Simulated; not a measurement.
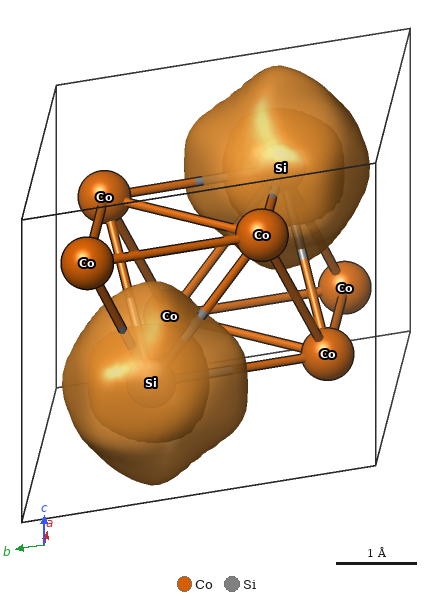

Figure. Co$_{3}$Si. Isosurface of the ELF at 0.55 (orange), seen at an oblique angle. Only the valence region is drawn (cores and ρ < 0.01 e/Å³ removed). Sticks mark near contacts.

Space group P6₃/mmc; a cell that goes back to a database of computed crystals (as listed there, or changed since), not necessarily the ambient phase; the program warned that a lower state may break the symmetry; spin-polarised.

Level of theory: DFT r2SCAN, scalar-relativistic, plane waves, PAW.

In a PAW calculation such maps are meaningful between the atoms, not at the nuclei.

Q: Where are the electrons localised?

A: The ELF exceeds this value in two regions wrapped around Si (the valence shell of each), counted in one cell of 8 atoms. Regions shared between cells count once. Profiles from the grid: Co–Co (2.42 Å): the ELF is about 0.30 at the midpoint: no shared electron pair shows on this line. Co–Si (2.45 Å): the ELF peaks at about 0.65 in the valence shell of Si, 0.9 Å from its nucleus, and is about 0.45 at the midpoint.

Q: Does the calculation make it a metal, or give it a gap?

A: It is metallic or semimetallic at this level of theory: no gap opens.

Cost: the r2SCAN single point behind this (8 atoms in its input) took 7 min of wall time on 2 threads of Arm Neoverse V1, with a peak memory of 2.1 GiB. Launch command: `dft run input.yaml --threads 2 --pin off --max-ram 5120MiB --backend cpu --events-out ev --progress --plain --runs-dir out`. The host was shared, and the program was a development build.
